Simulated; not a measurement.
# AlP (P6_3mc): reference runs

Aim: a first look at AlP with PBE, on the cell as given and on a disturbed one, then over a range of volumes.

Program: an electronic-structure code. These are calculated values, not measurements. Logs are shortened: lines on timing, memory, paths and dates and some standing lists are left out, and cuts for length are marked.

## Step 1: The crystal as given

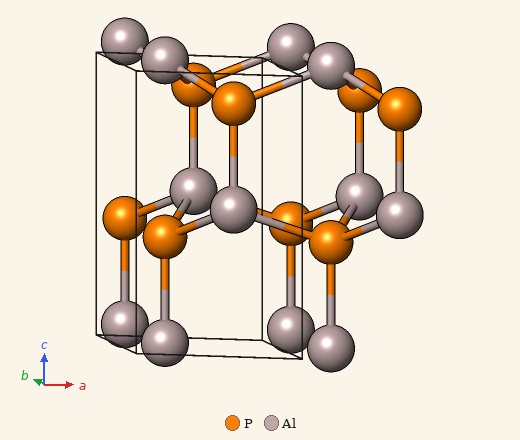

The structure, seen slightly off an axis (phosphorus orange, aluminium light grey).

Measurements of this composition are mostly on another form, of space group No. 216.

## Step 2: Single point, PBE

File input.yaml:

```yaml
crystal:
  lattice:
    - [3.8634827889, 0.0, 0.0]
    - [-1.9317413945, 3.3458742423, 0.0]
    - [0.0, 0.0, 6.34144315]
  atoms:
    - { symbol: P, position: [0.6666666667, 0.3333333333, 0.874931] }
    - { symbol: P, position: [0.3333333333, 0.6666666667, 0.374931] }
    - { symbol: Al, position: [0.6666666667, 0.3333333333, 0.500069] }
    - { symbol: Al, position: [0.3333333333, 0.6666666667, 6.9e-05] }
hamiltonian:
  xc: pbe
  pseudopotentials: { kind: paw }
kpoints:
  mp_grid: { grid: [8, 8, 4] }
scf:
  occupations: { method: fermi_dirac, width: 0.05 }
output:
  forces: true
  stress: true
  eigenvalues: true
```

Potentials or basis: built-in PAW.

Command:

```bash
dft run input.yaml --threads 2 --pin off --max-ram 5120MiB --backend cpu --events-out ev --progress --plain --runs-dir out
```

The log of the run:

```text
Warning: RAYON_NUM_THREADS=2 ignored (pool sized by the plan → 2); use --threads N
Engine: dft, x86_64-unknown-linux-gnu
Pseudopotentials: kind: paw
Pseudopotential: P, paw, valence charge 5, recommended cutoff 420 eV (normal), P.paw
Pseudopotential: Al, paw, valence charge 3, recommended cutoff 420 eV (normal), Al.paw
Functional definition: PBE
  parameter kappa = 0.804
  parameter beta = 0.06672455060314922
  exchange = pbe_x(kappa = kappa, mu = beta*pi^2/3)
  correlation = pbe_c(beta = beta)
Crystal: 4 atoms, lattice volume = 81.974 Å³
Basis set: ecut = 420 eV, 1617 PW (Γ), exchange–correlation on 54×54×90 points (8 copies of the dense FFT grid, shifted against one another)
Bands: 12, of which v1, the nominal top of the filled ones, is band 8 counted from 1 (7 counted from 0)
Symmetry: 12 space group operations
Space group: P63mc (ITA 186), of the structure as read, at distance tolerance 4.3e-5 Å
k-points: 30 of 256 (time reversal used)
Non-local potential: P, projectors of the file, l = 0: 2, l = 1: 2, l = 2: 2
Non-local potential: Al, projectors of the file, l = 0: 2, l = 1: 2, l = 2: 1
PAW form: soft (Blöchl's): semilocal exchange-correlation on the pseudo side does not see the compensation charge
PAW one-centre angular grid: P, 110 points (default); XC on 64 Gauss nodes
PAW one-centre angular grid: Al, 110 points (default); XC on 64 Gauss nodes
Initial density: superposition of atomic densities (neutral atoms: chi_scale 0, normalization atom), corrected by the library's trained network
Initial wavefunctions: pseudopotential atomic-orbital guess
Functional: x = pbe(κ = 0.804, μ = 0.2195149727645171), c = pbe(β = 0.06672455060314922)
SCF iter   1: F=—  HF=-2588.864546 eV  |F-HF|=—  |Δ(HF+E_count)|=         —  Δρ=1.15e-3  dr2=1.70e-3  ethr=1.77e-3  ⟨swp⟩=7.2  Hψ=2905  notcnv=0
preconditioner: auto → none  [insulator: Δε(μ)=1.931 eV  Ē_g=8.454 eV  σ=0.050 eV  W_gap=1.00  n_scr=10 (ndim 8)  ℏωp=16.4 eV  f_vac=0.000  D(μ)=0.00/eV (n_scr^D=0)  ε∞_Penn≈4.8]
SCF iter   2: F=—  HF=-2588.864145 eV  |F-HF|=—  |Δ(HF+E_count)|=   4.01e-4  Δρ=3.60e-4  dr2=6.49e-5  ethr=1.06e-5  ⟨swp⟩=2.8  Hψ=904  notcnv=0
SCF iter   3: F=—  HF=-2588.864187 eV  |F-HF|=—  |Δ(HF+E_count)|=   4.21e-5  Δρ=1.67e-4  dr2=1.41e-5  ethr=4.06e-7  ⟨swp⟩=2.6  Hψ=601  notcnv=0
iter 4 did not close the SCF: its close was put off for the readings that it lacked (scf_convergence_deferred on its scf_iter line)
SCF iter   4: F=-2588.864220 eV  HF=-2588.864220 eV  |F-HF|=1.15e-7  |Δ(HF+E_count)|=   3.22e-5  Δρ=1.26e-5  dr2=9.91e-8  ethr=8.83e-8  ⟨swp⟩=2.0  Hψ=581  notcnv=0
iter 5 did not close the SCF: its close was put off for the readings that it lacked (scf_convergence_deferred on its scf_iter line)
SCF iter   5: F=-2588.864220 eV  HF=-2588.864220 eV  |F-HF|=1.03e-8  |Δ(HF+E_count)|=   1.38e-7  Δρ=3.46e-6  dr2=6.41e-9  ethr=6.19e-10  ⟨swp⟩=2.1  Hψ=618  notcnv=0
SCF iter   6: F=-2588.864220 eV  HF=-2588.864220 eV  |F-HF|=1.86e-10  |Δ(HF+E_count)|=   1.20e-8  Δρ=3.70e-7  dr2=7.58e-11  ethr=4.01e-11  ⟨swp⟩=3.8  Hψ=1841  notcnv=0
SCF 1 converged in 6 iterations: F = -2588.864220 eV  dr2 = 7.58e-11
SCF converged after 6 iterations
Free energy (F): -2588.864220 eV
Harris-Foulkes:  -2588.864220 eV  (|F-HF|=1.86e-10)
Internal energy: -2588.864220 eV  (E = F + TS)
E sigma→0 (E₀):  -2588.864220 eV
Fermi energy:    6.045177 eV
--- Per-component energies (eV) ---
  E_band       = 8.849115
  E_kinetic    = 187.473461
  E_local      = -166.691625  (includes V_loc(G=0)·N_el)
  E_nonlocal   = 89.183224
  E_hartree    = 50.836393
  E_xc         = -203.047614
  E_vxc        = -180.083453  (∫ρ·V_xc dr)
  E_paw        = -2073.796669  (= ΣΔE_a)
  E_vpaw       = -22.705281  (= ΣTr[D̂ρ^β])
  E_aug_tail   = 0.000002  (compensation charges beyond the density's cutoff)
  E_ewald      = -472.821392
  E_smearing   = -0.000000  (= −TS)
  E_closure    = 0.000000  (closes the sum)
  Σ components = -2588.864220   (vs F -2588.864220, Δ=0.00e0)
--- Forces (eV/Å), atoms counted from 1 ---
  atom   1  P      0.00000000     0.00000000    -0.00104155
  atom   2  P      0.00000000    -0.00000000    -0.00104155
  atom   3  Al    -0.00000000    -0.00000000     0.00103741
  atom   4  Al     0.00000000     0.00000000     0.00103741
  max |Σ_I F_I| component: 8.29e-6 eV/Å
--- Stress (GPa, compression-positive) ---
        1.621609      -0.000000       0.000000
       -0.000000       1.621609       0.000000
        0.000000      -0.000000       1.629746
  P = ⅓ Tr σ = 1.6243 GPa (16.243 kbar)
--- Band table (eV; the first three rows and the last of 30) ---
  k-point 0: bands = ["-6.4948", "-4.8309", "-0.5280", "4.1514", "4.1514", "4.9641", "5.0770", "5.0770", "7.4890", "8.3459", "9.3197", "9.3197"]
  k-point 1: bands = ["-6.3235", "-5.1958", "0.1754", "3.7382", "4.2660", "4.2660", "4.9156", "4.9156", "7.7046", "8.9953", "9.4275", "9.4275"]
  k-point 2: bands = ["-5.8418", "-5.8418", "1.8010", "1.8010", "4.5680", "4.5680", "4.5680", "4.5680", "8.3096", "8.3096", "9.8303", "9.8303"]
  k-point 29: bands = ["-4.3480", "-4.3480", "-0.1906", "-0.1906", "1.8360", "1.8360", "3.8112", "3.8112", "8.1289", "8.1289", "9.8984", "9.8984"]
```

Wall time 2.8 s (2 threads of Intel Xeon at 2.70GHz, shared host); peak memory 0.37 GiB.

Results:

| Property | Result |
| --- | --- |
| Free energy | -2588.8642 eV |
| Pressure | 1.6 GPa |
| Band gap on the k mesh | 1.95 eV, indirect (least direct gap 2.41 eV) |

A k mesh can miss the band edges.

## Step 3: Single point, PBE (atoms moved at random, drawn with an rms of 0.05 Å)

File input.yaml:

```yaml
crystal:
  lattice:
    - [3.8634827889, 0.0, 0.0]
    - [-1.9317413945, 3.3458742423, 0.0]
    - [0.0, 0.0, 6.34144315]
  atoms:
    - { symbol: P, position: [0.651015, 0.33324, 0.873127] }
    - { symbol: P, position: [0.330867, 0.673408, 0.378618] }
    - { symbol: Al, position: [0.666637, 0.339681, 0.496089] }
    - { symbol: Al, position: [0.321359, 0.657719, 0.006877] }
hamiltonian:
  xc: pbe
  pseudopotentials: { kind: paw }
kpoints:
  mp_grid: { grid: [8, 8, 4] }
scf:
  occupations: { method: fermi_dirac, width: 0.05 }
output:
  forces: true
  stress: true
  eigenvalues: true
  write_density: true
  write_potential: true
  elf: true
  volumetric_format: npy
```

Potentials or basis: built-in PAW.

Command:

```bash
dft run input.yaml --threads 2 --pin off --max-ram 5120MiB --backend cpu --events-out ev --progress --plain --runs-dir out
```

The log of the run:

```text
Warning: RAYON_NUM_THREADS=2 ignored (pool sized by the plan → 2); use --threads N
Engine: dft, x86_64-unknown-linux-gnu
Pseudopotentials: kind: paw
Pseudopotential: P, paw, valence charge 5, recommended cutoff 420 eV (normal), P.paw
Pseudopotential: Al, paw, valence charge 3, recommended cutoff 420 eV (normal), Al.paw
Functional definition: PBE
  parameter kappa = 0.804
  parameter beta = 0.06672455060314922
  exchange = pbe_x(kappa = kappa, mu = beta*pi^2/3)
  correlation = pbe_c(beta = beta)
Crystal: 4 atoms, lattice volume = 81.974 Å³
Basis set: ecut = 420 eV, 1617 PW (Γ), exchange–correlation on 54×54×90 points (8 copies of the dense FFT grid, shifted against one another)
Bands: 12, of which v1, the nominal top of the filled ones, is band 8 counted from 1 (7 counted from 0)
Symmetry: 1 space group operations
Space group: P1 (ITA 1), of the structure as read, at distance tolerance 4.3e-5 Å
k-points: 132 of 256 (time reversal used)
Non-local potential: P, projectors of the file, l = 0: 2, l = 1: 2, l = 2: 2
Non-local potential: Al, projectors of the file, l = 0: 2, l = 1: 2, l = 2: 1
PAW form: soft (Blöchl's): semilocal exchange-correlation on the pseudo side does not see the compensation charge
PAW one-centre angular grid: P, 110 points (default); XC on 64 Gauss nodes
PAW one-centre angular grid: Al, 110 points (default); XC on 64 Gauss nodes
Initial density: superposition of atomic densities (neutral atoms: chi_scale 0, normalization atom), corrected by the library's trained network
Initial wavefunctions: pseudopotential atomic-orbital guess
Functional: x = pbe(κ = 0.804, μ = 0.2195149727645171), c = pbe(β = 0.06672455060314922)
SCF iter   1: F=—  HF=-2588.835747 eV  |F-HF|=—  |Δ(HF+E_count)|=         —  Δρ=1.16e-3  dr2=1.79e-3  ethr=1.77e-3  ⟨swp⟩=7.3  Hψ=12854  notcnv=0
preconditioner: auto → none  [insulator: Δε(μ)=1.795 eV  Ē_g=8.447 eV  σ=0.050 eV  W_gap=1.00  n_scr=10 (ndim 8)  ℏωp=16.4 eV  f_vac=0.000  D(μ)=0.00/eV (n_scr^D=0)  ε∞_Penn≈4.8]
SCF iter   2: F=—  HF=-2588.835344 eV  |F-HF|=—  |Δ(HF+E_count)|=   4.03e-4  Δρ=3.85e-4  dr2=1.43e-4  ethr=1.12e-5  ⟨swp⟩=2.8  Hψ=3912  notcnv=0
SCF iter   3: F=—  HF=-2588.835434 eV  |F-HF|=—  |Δ(HF+E_count)|=   8.94e-5  Δρ=2.17e-4  dr2=8.01e-5  ethr=8.91e-7  ⟨swp⟩=2.3  Hψ=2493  notcnv=0
SCF iter   4: F=—  HF=-2588.835533 eV  |F-HF|=—  |Δ(HF+E_count)|=   9.92e-5  Δρ=1.13e-4  dr2=1.21e-5  ethr=5.00e-7  ⟨swp⟩=2.0  Hψ=2202  notcnv=0
SCF iter   5: F=—  HF=-2588.835544 eV  |F-HF|=—  |Δ(HF+E_count)|=   1.09e-5  Δρ=2.61e-5  dr2=4.57e-7  ethr=7.54e-8  ⟨swp⟩=2.3  Hψ=2418  notcnv=0
SCF iter   6: F=-2588.835545 eV  HF=-2588.835544 eV  |F-HF|=2.57e-8  |Δ(HF+E_count)|=   7.20e-7  Δρ=6.35e-6  dr2=2.66e-8  ethr=6.25e-10  ⟨swp⟩=12.1  Hψ=13707  notcnv=0
SCF 1 converged in 6 iterations: F = -2588.835545 eV  dr2 = 2.66e-8
SCF converged after 6 iterations
Free energy (F): -2588.835545 eV
Harris-Foulkes:  -2588.835544 eV  (|F-HF|=2.57e-8)
Internal energy: -2588.835545 eV  (E = F + TS)
E sigma→0 (E₀):  -2588.835545 eV
Fermi energy:    6.073673 eV
--- Per-component energies (eV) ---
  E_band       = 8.848850
  E_kinetic    = 187.472067
  E_local      = -166.689324  (includes V_loc(G=0)·N_el)
  E_nonlocal   = 89.190594
  E_hartree    = 50.827822
  E_xc         = -203.040050
  E_vxc        = -180.073451  (∫ρ·V_xc dr)
  E_paw        = -2073.797844  (= ΣΔE_a)
  E_vpaw       = -22.706381  (= ΣTr[D̂ρ^β])
  E_aug_tail   = 0.000002  (compensation charges beyond the density's cutoff)
  E_ewald      = -472.798811
  E_smearing   = -0.000000  (= −TS)
  E_closure    = -0.000000  (closes the sum)
  Σ components = -2588.835545   (vs F -2588.835545, Δ=0.00e0)
--- Forces (eV/Å), atoms counted from 1 ---
  atom   1  P      0.32188338    -0.24433561     0.20077287
  atom   2  P      0.09773530    -0.04333996    -0.13435696
  atom   3  Al    -0.13083973     0.00658572     0.40598153
  atom   4  Al    -0.28877966     0.28108947    -0.47246563
  max |Σ_I F_I| component: 6.82e-5 eV/Å
--- Stress (GPa, compression-positive) ---
        1.910130      -0.325159      -0.453514
       -0.325161       1.386722       0.327913
       -0.453509       0.327924       1.678866
  P = ⅓ Tr σ = 1.6586 GPa (16.586 kbar)
--- Band table (eV; the first three rows and the last of 132) ---
  k-point 0: bands = ["-6.5115", "-4.8130", "-0.5382", "4.0952", "4.1312", "4.9426", "5.0778", "5.1814", "7.4764", "8.3464", "9.2667", "9.3513"]
  k-point 1: bands = ["-6.3463", "-5.1729", "0.1658", "3.7305", "4.2015", "4.2253", "4.9137", "5.0399", "7.6893", "9.0102", "9.3785", "9.4402"]
  k-point 2: bands = ["-5.9982", "-5.6860", "1.7218", "1.8652", "4.3551", "4.4029", "4.6735", "4.8571", "8.1604", "8.4623", "9.6770", "9.7146"]
  k-point 131: bands = ["-4.6845", "-4.3520", "-0.5050", "-0.3186", "3.2515", "3.3905", "3.4891", "3.6960", "7.3238", "7.4050", "8.2713", "8.4901"]
```

v_z.tsv:

```text
# z_ang	v_es[eV]	v_tot[eV]
# format = dft-planar-average/11
# xc	pbe
# density_cutoff_ev	1680
# datasets	P=:simpson_from_first_knot:soft	Al=:simpson_from_first_knot:soft
# lattice	3.863482789	0.000000000	0.000000000
# lattice	-1.931741394	3.345874242	0.000000000
# lattice	0.000000000	0.000000000	6.341443150
# sites	4
# site	15	1.871451746	1.114979133	5.536885233
# site	15	-0.022551149	2.253138482	2.400984523
# site	13	1.919364727	1.136529908	3.145920191
# site	13	-0.028978053	2.200645061	0.043610105
0.000000	1.221786e0	-9.320256e0
0.140921	2.038501e0	-7.970938e0
0.281842	2.583116e0	-6.744726e0
0.422763	3.091851e0	-5.471998e0
0.563684	3.763611e0	-4.048740e0
0.704605	4.730374e0	-2.589185e0
[... 37 lines left out ...]
6.059601	-1.751184e0	-1.279872e1
6.200522	-8.564851e-2	-1.097713e1
```

Run time: 8.6 s. Hardware: 2 threads of Intel Xeon at 2.70GHz, shared host; peak memory 0.48 GiB.

What came out:

```yaml
Free_energy: -2588.8355 eV
Pressure: 1.7 GPa
Largest_force: 0.621 eV/Å
Band_gap_on_the_k_mesh: 1.81 eV, indirect (least direct gap 2.29 eV)
```

Forces in eV/Å, atoms in the order of the input:
```
P    0.322 -0.244  0.201
P    0.098 -0.043 -0.134
Al  -0.131  0.007  0.406
Al  -0.289  0.281 -0.472
```

Stress tensor (GPa, compression positive):
```
 1.91 -0.33 -0.45
-0.33  1.39  0.33
-0.45  0.33  1.68
```

Levels at points of the mesh, in eV from the valence-band top:
```csv
k point,band 4,band 5,band 6,band 7,band 8,band 9,band 10,band 11,band 12
"(0.00, 0.00, 0.00)",-1.09,-1.05,-0.24,-0.10,0.00,2.29,3.16,4.09,4.17
"(0.00, 0.00, -0.50)",-3.32,-0.83,-0.78,-0.51,-0.32,2.98,3.28,4.50,4.53
"(0.00, -0.50, 0.00)",-4.54,-3.62,-2.32,-2.14,-0.95,1.81,3.29,3.90,4.61
"(0.00, -0.50, -0.50)",-5.39,-1.92,-1.80,-1.70,-1.56,2.17,2.21,3.14,3.21
"(-0.50, 0.00, 0.00)",-4.54,-3.63,-2.30,-2.10,-0.92,1.84,3.22,3.84,4.61
"(-0.50, 0.00, -0.50)",-5.41,-1.91,-1.83,-1.73,-1.54,2.20,2.24,3.15,3.24
"(-0.50, -0.50, 0.00)",-4.63,-3.60,-2.30,-2.18,-0.89,1.84,3.33,3.94,4.61
"(-0.50, -0.50, -0.50)",-5.50,-1.93,-1.79,-1.69,-1.49,2.14,2.22,3.09,3.31
```

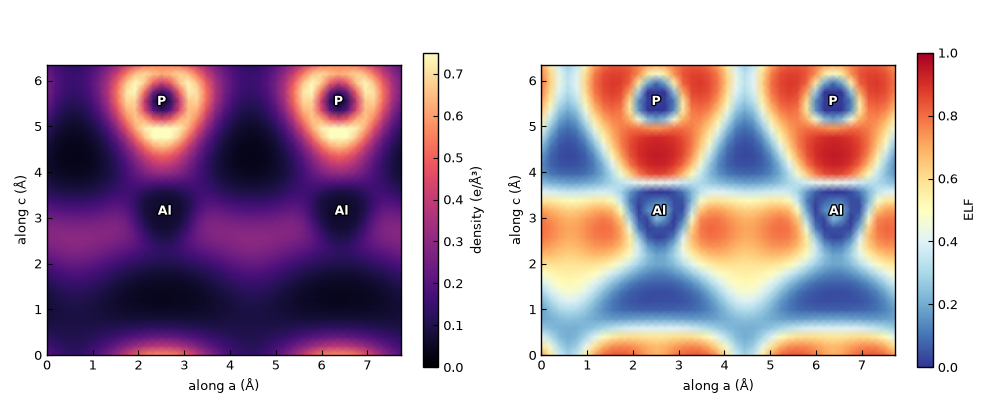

Density (left) and ELF (right) in the ac plane at y = 0.333 (fractional), which holds P and Al. Only atoms in the plane are labelled. Both are smooth PAW fields of the valence electrons: close to the nuclei they are not physical.

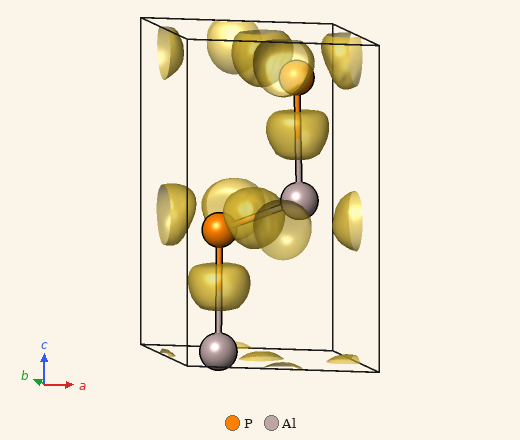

Surface of ELF = 0.85, just under the lower of the main maxima, in one cell; it is cut at the cell's faces.

ELF peaks at 0.95 on the Al–P line, 1.2 Å from Al; 0.94 on the P–Al line, 1.2 Å from P.

A k mesh can miss the band edges.

## Step 4: Single point, PBE, 19.26 Å³/atom (volume scaled by 0.94)

File input.yaml:

```yaml
crystal:
  lattice:
    - [3.7846140713, 0.0, 0.0]
    - [-1.8923070357, 3.2775719293, 0.0]
    - [0.0, 0.0, 6.2119896189]
  atoms:
    - { symbol: P, position: [0.6666666667, 0.3333333333, 0.874931] }
    - { symbol: P, position: [0.3333333333, 0.6666666667, 0.374931] }
    - { symbol: Al, position: [0.6666666667, 0.3333333333, 0.500069] }
    - { symbol: Al, position: [0.3333333333, 0.6666666667, 6.9e-05] }
hamiltonian:
  xc: pbe
  pseudopotentials: { kind: paw }
kpoints:
  mp_grid: { grid: [8, 8, 4] }
scf:
  occupations: { method: fermi_dirac, width: 0.05 }
output:
  forces: true
  stress: true
  eigenvalues: true
  write_density: true
  write_potential: true
  elf: true
  volumetric_format: npy
```

Command:

```bash
dft run input.yaml --threads 2 --pin off --max-ram 5120MiB --backend cpu --events-out ev --progress --plain --runs-dir out
```

It took 2.5 s on 2 threads of Intel Xeon at 2.70GHz, shared host; peak memory 0.38 GiB.

The run converged. Its results:

- Free energy: -2588.7231 eV
- Pressure: 7.9 GPa
- Largest force: 0.012 eV/Å
- Band gap on the k mesh: 1.88 eV, indirect (least direct gap 2.61 eV)

## Step 5: Single point, PBE, 19.67 Å³/atom (volume scaled by 0.96)

input.yaml, as its differences from that of step 4:

```diff
@@ -2,5 +2,5 @@
   lattice:
-    - [3.7846140713, 0.0, 0.0]
-    - [-1.8923070357, 3.2775719293, 0.0]
-    - [0.0, 0.0, 6.2119896189]
+    - [3.8112671612, 0.0, 0.0]
+    - [-1.9056335806, 3.3006541822, 0.0]
+    - [0.0, 0.0, 6.2557374661]
   atoms:
@@ -21,5 +21 @@
   eigenvalues: true
-  write_density: true
-  write_potential: true
-  elf: true
-  volumetric_format: npy
```

Command:

```bash
dft run input.yaml --threads 2 --pin off --max-ram 5120MiB --backend cpu --events-out ev --progress --plain --runs-dir out
```

Wall time 2.6 s (2 threads of Intel Xeon at 2.70GHz, shared host); peak memory 0.37 GiB.

Results (log left out):

```
Free energy            : -2588.7918 eV
Pressure               : 5.6 GPa
Largest force          : 0.008 eV/Å
Band gap on the k mesh : 1.90 eV, indirect (least direct gap 2.54 eV)
```

## Step 6: Single point, PBE, 20.08 Å³/atom (volume scaled by 0.98)

input.yaml, as its differences from that of step 5:

```diff
@@ -2,5 +2,5 @@
   lattice:
-    - [3.8112671612, 0.0, 0.0]
-    - [-1.9056335806, 3.3006541822, 0.0]
-    - [0.0, 0.0, 6.2557374661]
+    - [3.8375525929, 0.0, 0.0]
+    - [-1.9187762965, 3.3234180339, 0.0]
+    - [0.0, 0.0, 6.2988818465]
   atoms:
@@ -21 +21,5 @@
   eigenvalues: true
+  write_density: true
+  write_potential: true
+  elf: true
+  volumetric_format: npy
```

Potentials or basis: built-in PAW.

Command:

```bash
dft run input.yaml --threads 2 --pin off --max-ram 5120MiB --backend cpu --events-out ev --progress --plain --runs-dir out
```

It took 2.2 s on 2 threads of Intel Xeon at 2.70GHz, shared host; peak memory 0.38 GiB.

Results (log left out):

```yaml
Free_energy: -2588.8381 eV
Pressure: 3.5 GPa
Largest_force: 0.005 eV/Å
Band_gap_on_the_k_mesh: 1.93 eV, indirect (least direct gap 2.48 eV)
```

(Continued in part 2 of 2.)
